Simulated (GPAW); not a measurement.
# TiS2 (P-3m1) in GPAW: further runs

Aim: see how the results for TiS2 move with the level of theory and the settings. Levels: PBE, RPBE+D4, revPBE+D3(BJ). Tasks: single point, relaxation of cell and atoms.

All numbers are computed with GPAW 26.7.0; they aren't measurements. Logs are shortened: lines on timing, memory, paths and dates and some standing lists are left out, and cuts for length are marked. The log counts tension as positive stress, the text compression.

## Step 1: The crystal as given

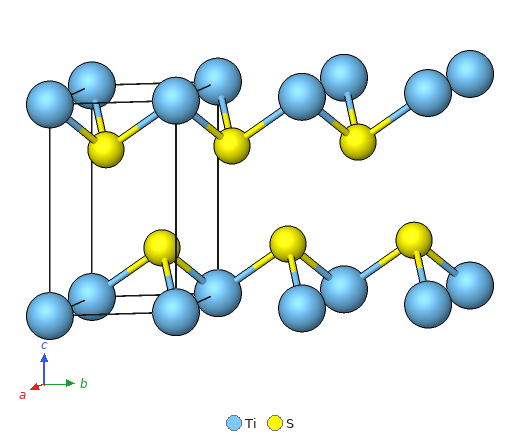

The structure, seen slightly off an axis (titanium blue, sulfur yellow).

## Step 2: Single point, PBE

run.py reads:

```python
from ase.dft.bandgap import bandgap
from ase.io import read, write
from ase.units import GPa
from gpaw import GPAW, PW

atoms = read('TiS2.xyz')

calc = GPAW(mode=PW(600),
            xc='PBE',
            kpts={'size': (9, 9, 5), 'gamma': True},
            occupations={'name': 'methfessel-paxton', 'order': 0, 'width': 0.05},
            nbands=24,
            convergence={'density': 1e-05, 'energy': 1e-05},
            maxiter=150,
            txt='gpaw.txt')
atoms.calc = calc
energy = atoms.get_potential_energy()
forces = atoms.get_forces()
stress = atoms.get_stress()
calc.write('gs.gpw')
write('result.traj', atoms)
print(f'Energy: {energy:.6f} eV')
print('Forces (eV/A):')
print(forces.round(4))
print('Stress (GPa):', (stress / GPa).round(3))
print('Fermi level:', round(calc.get_fermi_level(), 4), 'eV')
print(f'Gap: {bandgap(calc)[0]:.4f} eV, direct: {bandgap(calc, direct=True)[0]:.4f} eV')
```

TiS2.xyz reads:

```xyz
3
Lattice="3.4120000000 0.0000000000 0.0000000000 -1.7060000000 2.9548786777 0.0000000000 0.0000000000 0.0000000000 5.6950000000" Properties=species:S:1:pos:R:3 pbc="T T T"
Ti     0.0000000000      0.0000000000      0.0000000000
S      1.7060000002      0.9849595591      4.2712500000
S     -0.0000000002      1.9699191186      1.4237500000
```

Potentials or basis: GPAW PAW data sets (gpaw-data 1.2.1), pw.

On the command line:

```console
> OMP_NUM_THREADS=1 python run.py
```

gpaw.txt:

```text
__  _  _
 | _ |_)|_||  |
 |__||  | ||/\| - 26.7.0

Input parameters:
  mode=PW(ecut=600.0),
  convergence={'density': 1e-05, 'energy': 1e-05},
  kpts=MonkhorstPack(size=(9, 9, 5), gamma=True),
  maxiter=150,
  nbands=24,
  occupations=Occupations(name='methfessel-paxton', order=0, width=0.05),
  xc=XC(name='PBE')

Diagonalizing LCAO Hamiltonian
Converting LCAO to pw mode

            S

         S

       Ti

Atoms  # Å, Bohr magnetons
|   | symbol |         x |        y |        z |    initial magnetic moments |
|---|--------|-----------|----------|----------|-----------------------------|
| 0 |     Ti |  0.000000 | 0.000000 | 0.000000 | ( 0.0000,  0.0000,  0.0000) |
| 1 |      S |  1.706000 | 0.984960 | 4.271250 | ( 0.0000,  0.0000,  0.0000) |
| 2 |      S | -0.000000 | 1.969919 | 1.423750 | ( 0.0000,  0.0000,  0.0000) |

Unit cell  # Å
| periodic |         x |        y |        z |  lengths |     angles |
|----------|-----------|----------|----------|----------|------------|
|      yes |  3.412000 | 0.000000 | 0.000000 | 3.412000 |  90.000000 |
|      yes | -1.706000 | 2.954879 | 0.000000 | 3.412000 |  90.000000 |
|      yes |  0.000000 | 0.000000 | 5.695000 | 5.695000 | 120.000000 |

Number of symmetries: 12
Symmetry operations  # r_c * U_cc + t_c -> r_c
|    | kind |            matrix            |
|----|------|------------------------------|
|  0 |  σ   |  1, 1, 0,  0,-1, 0,  0, 0, 1 |
|  1 |  S6  |  1, 1, 0, -1, 0, 0,  0, 0,-1 |
|  2 |  E   |  1, 0, 0,  0, 1, 0,  0, 0, 1 |
|  3 |  C2  |  1, 0, 0, -1,-1, 0,  0, 0,-1 |
|  4 |  C2  |  0, 1, 0,  1, 0, 0,  0, 0,-1 |
|  5 |  C3  |  0, 1, 0, -1,-1, 0,  0, 0, 1 |
|  6 |  S6  |  0,-1, 0,  1, 1, 0,  0, 0,-1 |
|  7 |  σ   |  0,-1, 0, -1, 0, 0,  0, 0, 1 |
|  8 |  σ   | -1, 0, 0,  1, 1, 0,  0, 0, 1 |
|  9 |  i   | -1, 0, 0,  0,-1, 0,  0, 0,-1 |
| 10 |  C3  | -1,-1, 0,  1, 0, 0,  0, 0, 1 |
| 11 |  C2  | -1,-1, 0,  0, 1, 0,  0, 0,-1 |

BZ-sampling:
  Number of BZ points: 405
  Number of IBZ points: 50

  Monkhorst-Pack size: [9, 9, 5]
  Monkhorst-Pack shift: [0, 0, 0]

K-points  # in reciprocal-cell coordinates
|     |                                coordinates |     weight |
|-----|--------------------------------------------|------------|
|   0 | (  0.00000000,   0.00000000,   0.00000000) | 0.00246914 |
|   1 | (  0.00000000,   0.00000000,   0.20000000) | 0.00493827 |
|   2 | (  0.00000000,   0.00000000,   0.40000000) | 0.00493827 |
|   3 | (  0.11111111,   0.00000000,  -0.40000000) | 0.01481481 |
|   4 | (  0.11111111,   0.00000000,  -0.20000000) | 0.01481481 |
|   5 | (  0.11111111,   0.00000000,   0.00000000) | 0.01481481 |
|   6 | (  0.11111111,   0.00000000,   0.20000000) | 0.01481481 |
|   7 | (  0.11111111,   0.00000000,   0.40000000) | 0.01481481 |
|   8 | (  0.22222222,  -0.11111111,   0.00000000) | 0.01481481 |
|   9 | (  0.22222222,  -0.11111111,   0.20000000) | 0.02962963 |
| ... |                                            |            |
|  49 | (  0.44444444,   0.44444444,   0.40000000) | 0.02962963 |

Plane wave coefficients: 1943
Cutoff: 600.0 eV

Spin-components: 1 (collinear spins)
Bands:           24
Projectors:      16
Spin-degeneracy: 2
Datatype:        complex128

Parallelization:
  kpt:    1
  domain: 1
  band:   1

Density:
  Valence electrons: 24.0
  Components: 1
  Grid points: [20 20 35]
  Charge: 0.0  # |e|

Potential:
  Grid points: [20 20 35]

species:
  Ti:
    name:    Titanium
    Z:       22.0
    valence: 12
    core:    10
    charge:  0.0  # [|e|]
    compensation charges:
      type: gauss
      rc: 0.38  # [Å]
      lmax: 2
    cutoffs:
      filter: 2.23  # [Å]
      core: 1.02  # [Å]
    projectors
    | kind |    occ | energy [eV] | rcut [Å] |
    |------|--------|-------------|----------|
    |   3s |  2.000 |     -62.623 |    1.270 |
    |   4s |  2.000 |      -4.466 |    1.270 |
    |   3p |  6.000 |     -38.862 |    1.058 |
    |   4p |  0.000 |      -1.466 |    1.058 |
    |   3d |  2.000 |      -4.258 |    1.058 |
    |    d |        |      22.953 |    1.058 |

    Using partial waves for Ti as LCAO basis

  S:
    name:    Sulfur
    Z:       16.0
    valence: 6
    core:    10
    charge:  0.0  # [|e|]
    compensation charges:
      type: gauss
      rc: 0.24  # [Å]
      lmax: 2
    cutoffs:
      filter: 1.77  # [Å]
      core: 1.66  # [Å]
    projectors
    | kind |    occ | energy [eV] | rcut [Å] |
    |------|--------|-------------|----------|
    |   3s |  2.000 |     -17.254 |    0.974 |
    |   3p |  4.000 |      -7.008 |    0.979 |
    |    s |        |       9.957 |    0.974 |
    |    p |        |      20.203 |    0.979 |
    |    d |        |       0.000 |    0.900 |

    Using partial waves for S as LCAO basis

Reference energy: -44939.254077  # eV

eigensolver:
  PPCG
  Converge bands: occupied
  niter=2

density mixing:
  MSR1-Mixer
  Pratt-step length: 0.05
  Maximum mixing coefficient: 0.75
  Old densities: 10
  SVD Regularization: 0.005
  Good broyden scale: 1.0
  Trust region scale: 1.0
  Backstep threshold: 4.0
  History deletion threshold: 6.0
  Fourier metric: weight=20.0, sigma=0.015

occupation numbers:
  Methfessel-Paxton:
    width: 0.0500  # eV
    order: 0

poisson solver:
  ecut: 4800.0  # eV

xc functional:
  name: PBE with 2 nearest neighbor stencil

convergence criteria:
- Maximum integral of absolute [dens]ity change: 1e-05 electrons / valence electron
- Maximum [total energy] change in last 3 cyles: 1e-05 eV / valence electron
- Maximum integral of absolute [eigenst]ate change: 4e-08 eV^2 / valence electron
maximum number of iterations: 150

SCF iterations
|iter     | |      energy | eigst |  dens |
|---------|-|-------------|-------|-------|
|iter:   1| |  -19.530511 | +0.10 |       |
|iter:   2| |  -19.262550 | -2.01 | -1.04 |
|iter:   3| |  -18.705139 | -1.52 | -1.11 |
|iter:   4| |  -18.713174 | -2.87 | -1.55 |
|iter:   5| |  -18.726830 | -3.25 | -1.79 |
|iter:   6| |  -18.719146 | -3.58 | -2.04 |
|iter:   7| |  -18.718850 | -4.88 | -2.71 |
|iter:   8| |  -18.718854 | -6.07 | -3.46 |
|iter:   9| |  -18.718854c| -7.49c| -4.07 |
|iter:  10| |  -18.718854c| -7.70c| -4.71 |
|iter:  11| |  -18.718854c| -8.25c| -5.45c|

Converged in 11 steps
Energy contributions relative to reference atoms: (reference = -44939.254077)

Energy contributions:
  Kinetic:          19.312731
  Coulomb:         -21.949576
  Zero:              0.274574
  External:          0.000000
  Xc:              -16.356156
  Entropy:          -0.000850
  Spinorbit:         0.000000
  ----------------------------
  Free energy:     -18.719279
  Extrapolated:    -18.718854

dipole moment: (-5.456541, -9.451007, -18.215125)  # |e|*Ang

Fermi level: 5.860
Eigenvalues  # (at kpt = [0.000, 0.000, 0.000])
| band index |      eig [eV] | occ [0-2] |
|------------|---------------|-----------|
|          0 |       -51.793 |     2.000 |
|        ... |               |           |
|          2 |       -27.984 |     2.000 |
|          3 |       -27.984 |     2.000 |
|          4 |        -7.896 |     2.000 |
|          5 |        -6.218 |     2.000 |
|          6 |         0.531 |     2.000 |
|          7 |         3.090 |     2.000 |
[... 8 lines left out ...]
|         16 |         9.297 |     0.000 |
|         17 |        11.909 |     0.000 |
|        ... |               |           |
|         23 |        18.261 |     0.000 |

No gap
No difference between direct/indirect transitions

Forces  # eV/Ang
|        x |        y |        z |
|----------|----------|----------|
|  0.00000 |  0.00000 |  0.00000 |  # Ti   0
| -0.00000 | -0.00000 |  0.09834 |  # S    1
|  0.00000 |  0.00000 | -0.09834 |  # S    2

Stress tensor  # eV/Ang^3
|         x |         y |         z |
|-----------|-----------|-----------|
| -0.000416 |  0.000000 |  0.000000 |
|  0.000000 | -0.000416 |  0.000000 |
|  0.000000 |  0.000000 | -0.006695 |

# Writing to gs.gpw (mode='')
```

Run time: 38 s. Hardware: 1 thread of Arm Neoverse V1, shared host; peak memory 0.2 GiB.

Results:

```yaml
Free_energy: -18.7193 eV
Pressure: 0.4 GPa
Largest_force: 0.098 eV/Å
Band_gap_on_the_k_mesh: none (metal or under the smearing width)
```

Forces on the atoms (eV/Å):
```
Ti   0.000  0.000  0.000
S    0.000  0.000  0.098
S    0.000  0.000 -0.098
```

[end of part 1 of 2]
